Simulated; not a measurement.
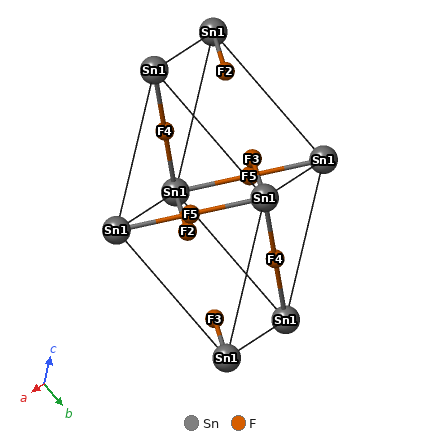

The system is SnF₄ (I4/mmm, No. 139; 5 atoms in the cell); the picture shows the reference structure. The cell is strained homogeneously, by one strain along x and y and another along z, with fractional coordinates fixed (x along [1 0 0], z along [0 0 1] of the conventional cell). First axis: strain along x and y. Second axis: strain along z. Grid: 5 × 5 points. At 3 points there is no value. Energies: meV/atom, counted from the lowest grid point. The reference cell is the one listed in the database, not relaxed at this level. Level of theory: DFT PBEsol, scalar-relativistic, plane waves, PAW. Settings: cutoff 420 eV, k-mesh 8×8×8, gaussian smearing 0.05 eV, no spin polarisation.

Its coordinates:

```
CELL_PARAMETERS angstrom
-2.02500 2.02500 3.96500
2.02500 -2.02500 3.96500
2.02500 2.02500 -3.96500
ATOMIC_POSITIONS crystal
Sn 0.00000 0.00000 0.00000
F 0.23700 0.23700 0.00000
F 0.76300 0.76300 0.00000
F 0.50000 0.00000 0.50000
F 0.00000 0.50000 0.50000
```

Range: strain along x and y from −5.0 to 5.0 %; strain along z from −5.0 to 5.0 %.

**What landscape does the calculation give?**

The lowest grid point is at strain along x and y = 2.5 %, strain along z = 0.0 %. The bottom of the well lies between grid points, at about strain along x and y = 1.3 %, strain along z = 0.7 %, about 3.9 meV/atom lower on the interpolated surface. It is the only kind of minimum in the scanned range. The highest grid point, strain along x and y = −5.0 %, strain along z = −5.0 %, lies 203 meV/atom above the lowest. Round the minimum the two coordinates are weakly coupled (coupling 0.09 in units of the two stiffnesses). The gap on the k-mesh is 3.4 eV at the lowest point and runs from 2.3 to 4.9 eV over the map.

```
strain along z ↓, strain along x and y →  −5.0  −2.5  0.0  2.5  5.0
                                     5.0   134    60   29   31   58
                                     2.5   114     –    6    –   31
                                     0.0   115    37    2    0   23
                                    −2.5   143    61   23    –   39
                                    −5.0   203   117   75   67   85
```

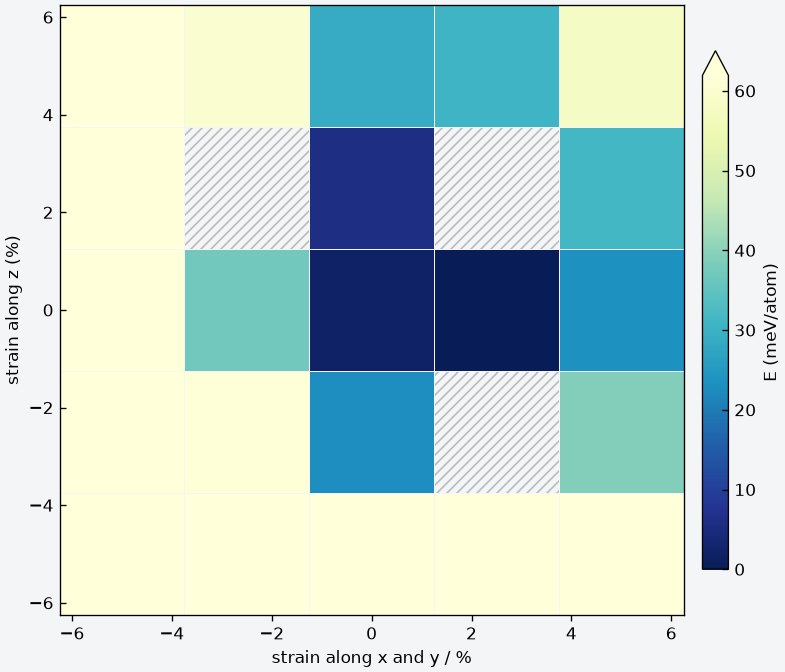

Drawn: one coloured cell a grid point, one colour for all values above the top of the scale, hatched blanks where no value was computed.
